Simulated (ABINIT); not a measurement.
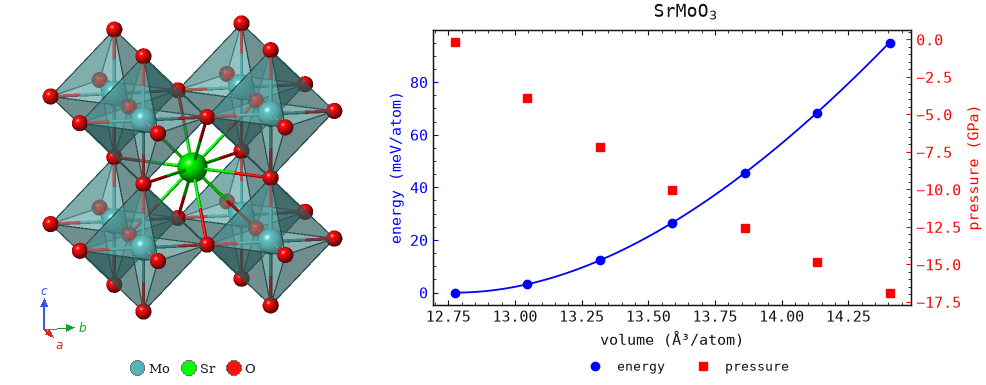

Plotted: energy and pressure against volume for SrMoO₃, space group Pm-3m (No. 221). The conventional cell is drawn beside the plot.

Cell as given: a = 4.081 Å, b = 4.081 Å, c = 4.081 Å, α = 90.00°, β = 90.00°, γ = 90.00°; 5 atoms.

Calculation (ABINIT 10.8.3): plane-wave DFT, no spin polarisation; energies at scaled volumes of the given cell, shape and fractions fixed, counted from the fit's minimum, third-order Birch-Murnaghan fit. Level: PBE.

k mesh 7×7×7; occupations Fermi–Dirac; smearing width 0.05 eV; potentials JTH PAW PBE v2.0; wave cutoff 625.9 eV; program settings ecut fine grid 1224.51 eV.

### What equilibrium volume and bulk modulus follow from the curve?

A third-order Birch–Murnaghan fit gives V0 = 12.78 Å³/atom, B0 = 184 GPa and B′ = 4.7.

### What does the pressure do across the range?

It falls from −0.20 GPa at volume 12.77 Å³/atom to −16.88 GPa at 14.40 Å³/atom.

Keep in mind: the fit and the printed pressures don't fully agree, or the minimum lies near the end of the range; pressures at fixed basis lie under the slope of the energies.

The computed values:

```tsv
volume (Å³/atom)	energy (meV/atom)	pressure (GPa)
12.77	0.00	-0.20
13.05	3.15	-3.88
13.32	12.21	-7.15
13.59	26.50	-10.03
13.86	45.40	-12.59
14.13	68.41	-14.86
14.40	95.05	-16.88
```

Time and hardware: the PBE equation of state behind this (5 atoms in its input) took 5.3 min (wall time) on one thread of Intel Xeon at 2.7 GHz. Command: `abinit run.abi > log 2>&1`. The host was shared, so the time is rough.
